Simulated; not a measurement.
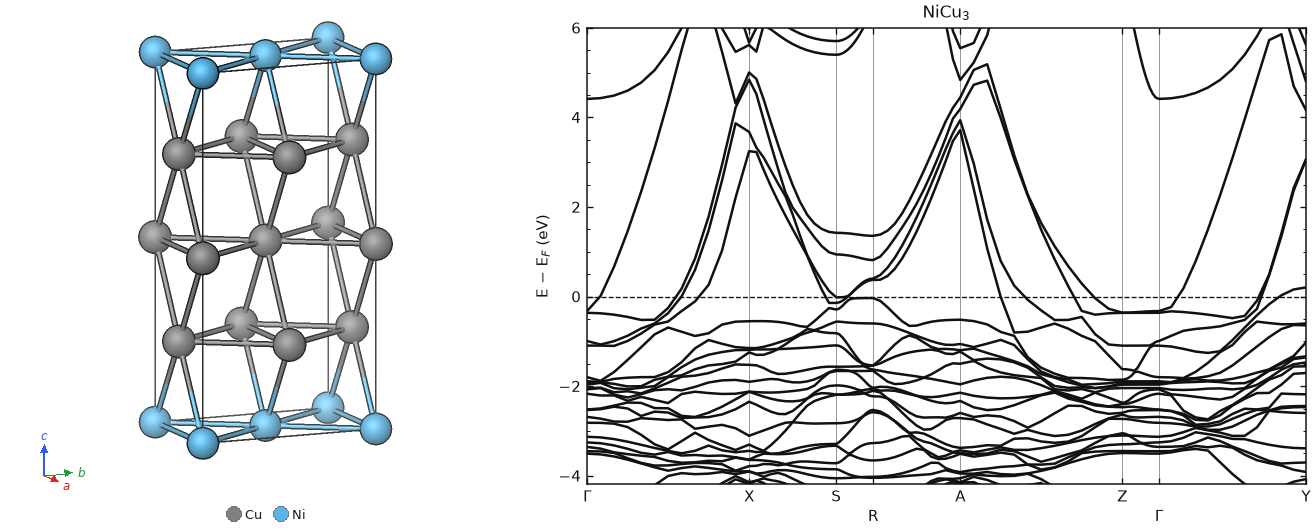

Band structure, beside the structure. Energies are counted from the Fermi level. The path runs straight from each named point to the next.

System: NiCu3, space group Cmmm, 4 atoms in the primitive cell.

```cif
data_structure
_symmetry_space_group_name_H-M 'P 1'
_symmetry_Int_Tables_number 1
_cell_length_a 2.4449
_cell_length_b 2.4449
_cell_length_c 8.2459
_cell_angle_alpha 90.000
_cell_angle_beta 90.000
_cell_angle_gamma 114.859
_cell_volume 44.72
loop_
_atom_site_label
_atom_site_type_symbol
_atom_site_fract_x
_atom_site_fract_y
_atom_site_fract_z
_atom_site_occupancy
Cu1 Cu 0.50000 0.50000 0.24669 1
Cu2 Cu 0.00000 0.00000 0.50000 1
Cu3 Cu 0.50000 0.50000 0.75331 1
Ni1 Ni 0.00000 0.00000 0.00000 1
```

PBEsol, all-electron LAPW, collinear spin, ferromagnetic start that ends with little or no moment, no spin-orbit coupling, 12×12×4 k mesh, Fermi-Dirac smearing of 0.05 eV.

Q: Metal, semiconductor or insulator?

A: A metal: bands cross the Fermi level along this path.

The cell comes from a database of computed structures, and whether it is the stable form of this composition wasn't checked. Bands are joined in order of energy, so crossings between the computed points show as kinks or gaps. In reduced coordinates of the cell that was run, X is (0.352, 0.352, 0), S is (0, 0.5, 0), R is (0, 0.5, 0.5), A is (0.352, 0.352, 0.5), Z is (0, 0, 0.5) and Y is (−0.5, 0.5, 0).

Timing: the PBEsol band structure behind this (4 atoms in its input) took 2.2 min of wall time on 4 threads of AMD EPYC 7R43 (Zen 3), with a peak memory of 1.5 GiB. The command was `dft run input.yaml --threads 4 --pin off --max-ram 12288MiB --backend cpu --events-out ev --progress --plain --runs-dir out`. The host was shared with other jobs. The program was a development build.
